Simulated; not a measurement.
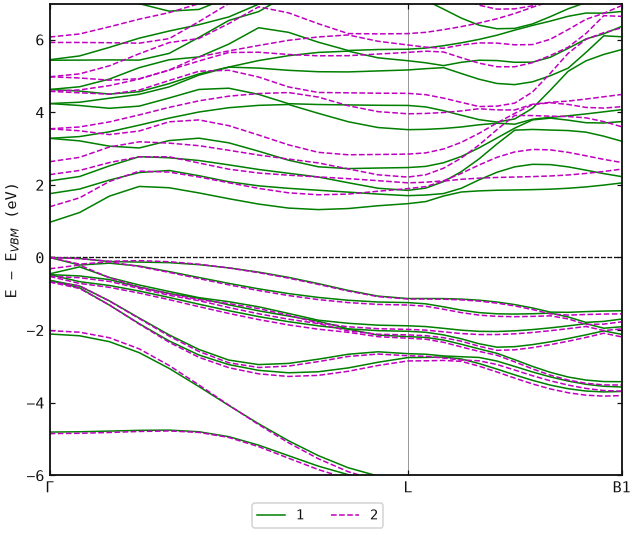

Band structures of GaGeTe, space group R-3m, 6 atoms in the primitive cell (a = 4.072 Å, c = 36.015 Å (hexagonal axes)), by two methods on the same cell. Each is counted from its own valence-band top.

Which curve is which? The methods: r2SCAN, LDA.

Answer. 1 is LDA; 2 is r2SCAN. LDA gives a gap of 0.97 eV along the path and r2SCAN gives a gap of 1.40 eV along the path.

Settings. LDA: all-electron LAPW, no spin polarisation, no spin-orbit coupling, 8×8×8 k mesh, Fermi-Dirac smearing of 0.05 eV. r2SCAN: all-electron LAPW, no spin polarisation, no spin-orbit coupling, 8×8×8 k mesh, Fermi-Dirac smearing of 0.05 eV.

Points of the k mesh that the path doesn't sample narrow the gap to 0.60 eV (r2SCAN) and 0.11 eV (LDA). In reduced coordinates of the cell that was run, L is (0.5, 0, 0) and B1 is (0.5, 0.173, −0.173). LDA, GGA and most meta-GGA functionals understate gaps. The cell is a database's computed one. Spin-orbit coupling is left out, which matters for Te and Ge.

Wall times with 6 atoms in the input: LDA band structure, 21 s; r2SCAN band structure, 23 s. They ran on 4 threads of AMD EPYC 9R45 (Zen 5). The times give a sense of scale, and aren't a controlled comparison. The hosts were shared with other jobs. The program was a development build.
